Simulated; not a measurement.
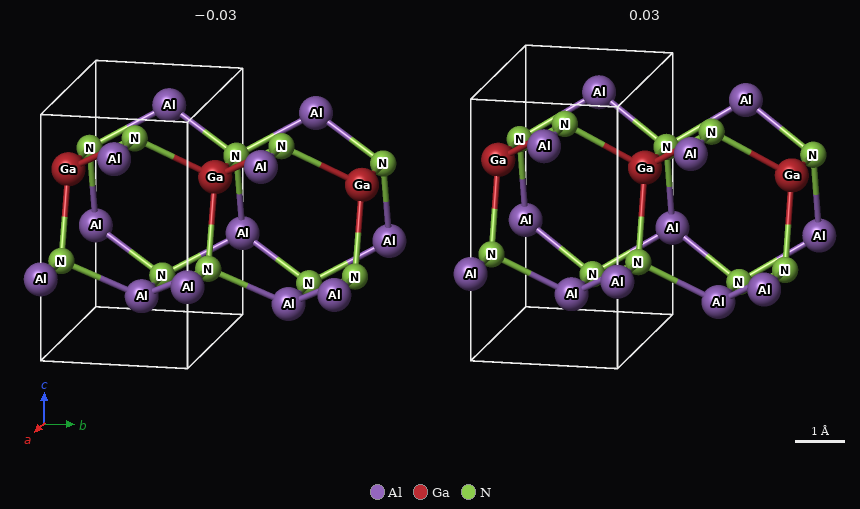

A crystal of Al3GaN4 (set up in Pm), under strain along c alone (the other axes held, atoms relaxed), with energies (extrapolated to zero smearing) counted from the relaxed crystal, which is the row at zero. The picture shows the first and the last member. A ball-and-stick model of the cell of the calculation, repeated 1 × 2 × 1 with one cell outlined, seen slightly off an axis.

Computed with an electronic-structure code: DFT PBEsol, scalar-relativistic, plane waves, PAW. (plane-wave cutoff 420 eV; k-point mesh 6 × 8 × 4; occupations gaussian; smearing width 0.02 eV; no spin polarisation; atoms relaxed in a fixed cell; force threshold 0.008 eV/Å)

```json
{"strain": "−0.03", "energy (meV/atom)": "11.39", "a (Å)": "5.043", "b (Å)": "3.130", "c (Å)": "5.255", "band gap (eV)": "3.63"}
{"strain": "−0.015", "energy (meV/atom)": "?", "a (Å)": "?", "b (Å)": "?", "c (Å)": "?", "band gap (eV)": "?"}
{"strain": "0.0", "energy (meV/atom)": "0.00", "a (Å)": "5.043", "b (Å)": "3.130", "c (Å)": "5.418", "band gap (eV)": "3.48"}
{"strain": "0.015", "energy (meV/atom)": "2.69", "a (Å)": "5.043", "b (Å)": "3.130", "c (Å)": "5.499", "band gap (eV)": "3.32"}
{"strain": "0.03", "energy (meV/atom)": "10.70", "a (Å)": "5.043", "b (Å)": "3.130", "c (Å)": "5.581", "band gap (eV)": "3.17"}
```

Fill in the missing row.

A parabola through three neighbouring rows (−0.03, 0.0, 0.015) gives, with Lagrange weights, (0.3333)(11.39) + (1.0000)(0.00) + (−0.3333)(2.69) = 2.90 meV/atom. The calculation gives 2.83 meV/atom (a = 5.043 Å, b = 3.130 Å, c = 5.337 Å). The estimate is 0.07 meV/atom too high. For the gap a parabola through the rows −0.03, 0.0, 0.015 gives 3.58 eV, and the calculation 3.59 eV (semilocal gaps, lower than measured ones as a rule). From the first member to the last: Al–N 1.869 → 1.927 Å, Ga–N 1.921 → 1.974 Å, Al–N 1.857 → 1.909 Å.

The whole series:

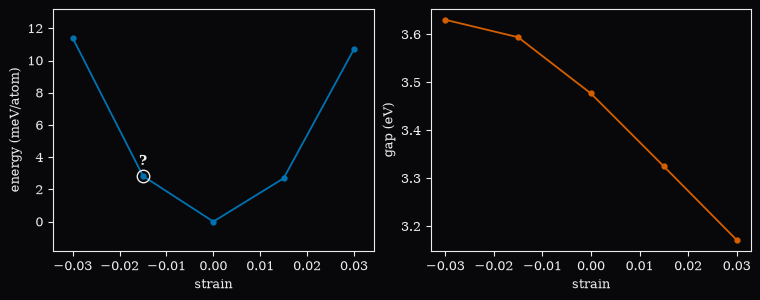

Whether another phase lies lower wasn't checked.

Wall time of the runs with 8 atoms in the input, where recorded: PBEsol single point, 9.9 s; PBEsol relaxation (4 runs), 35 to 37 s each. They ran on 2 threads of Arm Neoverse V1. Launch command: `dft run input.yaml --threads 2 --pin off --max-ram 5120MiB --backend cpu --events-out ev --progress --plain --runs-dir out`. The times give a sense of scale, and aren't a controlled comparison. The hosts were shared with other jobs. The program was a development build.
